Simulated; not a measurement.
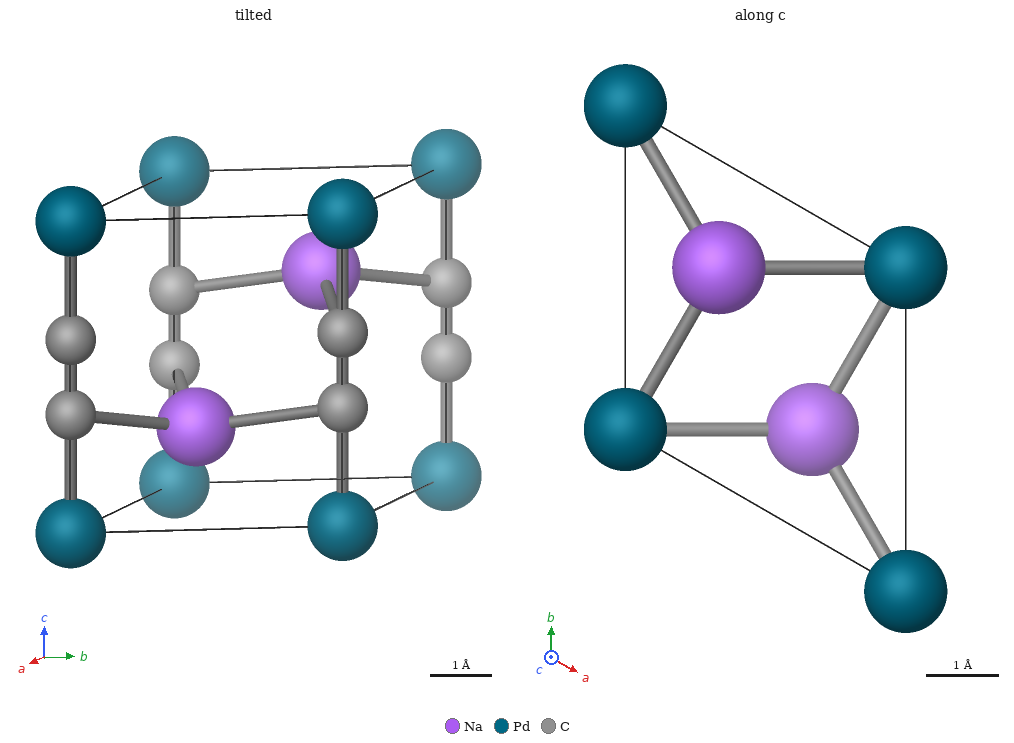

View slightly off an axis and along the c axis, drawn as a ball-and-stick model. The edges of the conventional unit cell are marked.

Na2PdC2, space group P-3m1 (No. 164), a = 4.526 Å, b = 4.526 Å, c = 5.244 Å, α = 90.00°, β = 90.00°, γ = 120.00°. Starting structure: a structure listed in the Materials Project. The cell was then strained or its atoms displaced on purpose. The program was used for an electronic-structure calculation on it.

This one geometry was computed with an electronic-structure code (DFT, plane waves, PAW) at three levels of theory: PBE, r2SCAN and HSE06. It was relaxed with r2SCAN and then strained.

Q: Which level gives the highest pressure at this volume, and what does that say about its equilibrium volume?

A: Highest: PBE (0.6 GPa), which points to the largest equilibrium volume. Lowest, with the smallest volume: r2SCAN (-0.9 GPa) and HSE06 (-0.6 GPa). Levels within 0.5 GPa of each other can't be told apart.

Q: How does the band gap change with the level of theory?

A: PBE: a gap of 0.84 eV, indirect; r2SCAN: a gap of 1.01 eV, indirect; HSE06: a gap of 1.57 eV, indirect.

Q: Collect the results in a table.

A:
| level | cutoff (eV) | k-mesh of the run's cell | gap (eV) | pressure (GPa) |
| --- | --- | --- | --- | --- |
| PBE | 420 | 6×6×6 | 0.84 | 0.6 |
| r2SCAN | 500 | 6×6×6 | 1.01 | -0.9 |
| HSE06 | 420 | 6×6×4 | 1.57 | -0.6 |

Gaps are taken on the k-mesh, the band path or extra points of each run.

Wall-clock times with 5 atoms in the input: PBE single point, 1.6 s; r2SCAN single point, 4 s; HSE06 single point, 71 s. They ran on 4 threads of Arm Neoverse V1. Launch command: `dft run input.yaml --threads 4 --pin off --max-ram 4608MiB --backend cpu --events-out ev --progress --plain --runs-dir out`. The times give a sense of scale, and aren't a controlled comparison. The hosts were shared, and the program was a development build.
